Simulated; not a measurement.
```yaml
crystal:
  lattice:
    - [3.85418, 0.00000, 0.00000]
    - [0.00000, 3.85418, 0.00000]
    - [0.00000, 0.00000, 3.85418]
  atoms:
    - { symbol: Mn, position: [0.00000, 0.50000, 0.50000] }
    - { symbol: Mn, position: [0.50000, 0.00000, 0.50000] }
    - { symbol: Mn, position: [0.50000, 0.50000, 0.00000] }
    - { symbol: Sn, position: [0.00000, 0.00000, 0.00000] }
    - { symbol: N, position: [0.50000, 0.50000, 0.50000] }
```

Space group Pm-3m; computed without spin polarisation.

All numbers below come from DFT PBE, scalar-relativistic, plane waves, PAW.

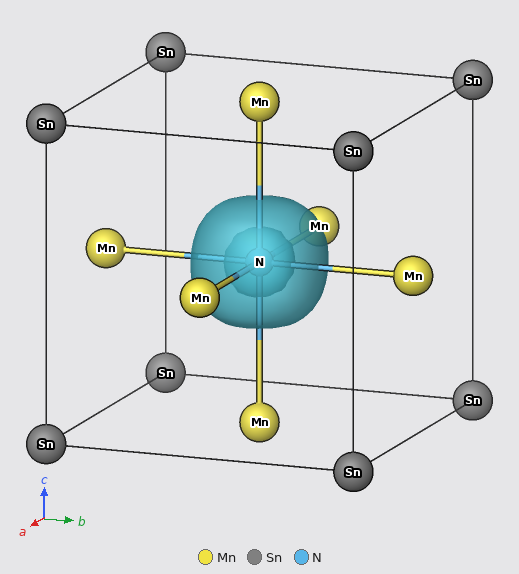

Mn$_{3}$SnN. Isosurface of the electron localisation function at 0.65 (cyan), seen at an oblique angle. Only the valence region is drawn (cores and ρ < 0.01 e/Å³ removed). Sticks mark near contacts.

**Identify the bonds, lone pairs and shells in this picture.**

The surface consists of one region wrapped around N (its valence shell), counted in one cell of 5 atoms. Any copies at cell faces, edges or corners count once. Along the contacts the grid gives the following. Mn–N (1.93 Å): the ELF peaks at about 0.80 in the valence shell of N, 0.6 Å from its nucleus, and is about 0.25 at the midpoint (no localised pair shows between them). Mn–Sn (2.73 Å): the ELF is about 0.35 at the midpoint.

**Does the calculation make it a metal, or give it a gap?**

It has no gap at the Fermi level in this calculation; for some compounds with open d or f shells that is a failure of the functional, or of the magnetic order tried, and not a property.

Timing: the PBE cell relaxation behind this (5 atoms in its input) needed 76 s (wall time) on one thread of Arm Neoverse V1, with a peak memory of 0.44 GiB. Command: `dft run input.yaml --threads 1 --pin off --max-ram 2560MiB --backend cpu --events-out ev --progress --plain --runs-dir out`. The host was shared, and the program was a development build.
